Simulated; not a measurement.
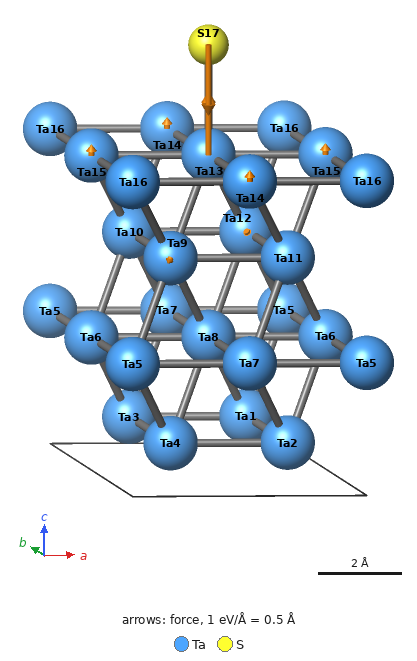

Starting geometry of a slab of composition Ta16S (cut from the Im-3m phase) with the computed forces as orange arrows. A ball-and-stick model of the cell of the calculation, outlined in the plane, without the vacuum (origin shifted), seen slightly off an axis.

Case: S put at a top Ta site. The slab is the (1 1 0) face of Ta with S on it. 8 atoms are held fixed.

Theory: DFT PBE+D3(BJ), scalar-relativistic, plane waves, PAW. Settings: plane-wave cutoff 420 eV; k-point mesh 6 × 6 × 1; occupations gaussian; smearing width 0.1 eV; no spin polarisation; dipole correction; atoms relaxed in a fixed cell; force threshold 0.03 eV/Å; at most 70 steps.

Q: What follows when this structure is relaxed?

A: It isn't relaxed: the largest force vector, on S17, is 3.57 eV/Å. The final displacements follow the starting forces only in part (cosine between the two patterns 0.84). After 5 geometry steps the energy has fallen by 1.381 eV per cell of the calculation. Largest force component left free by the constraints: 3.6 eV/Å at the start, 0.026 eV/Å at the end. S17 moves most: 0.44 Å along the normal (−c). By element the largest moves are S 0.44 Å, Ta 0.09 Å. The cell doesn't change. Some distances before and after: Ta13–S17 2.760 → 2.244 Å, Ta12–Ta13 2.782 → 2.874 Å, Ta12–Ta14 3.231 → 3.314 Å, Ta10–Ta16 3.231 → 3.164 Å. Bond angles that change, for instance: Ta16–Ta14–Ta16 180.0° → 173.7°, Ta10–Ta14–Ta16 109.9° → 106.8°, Ta9–Ta16–Ta14 109.9° → 112.8°. Cost: 17 min on 2 threads of Arm Neoverse N1, on a shared host, peak memory 1.9 GiB.

Limits of the set-up: the periodic images lie only 5.7 Å apart, so the values are limited by the cell's size.
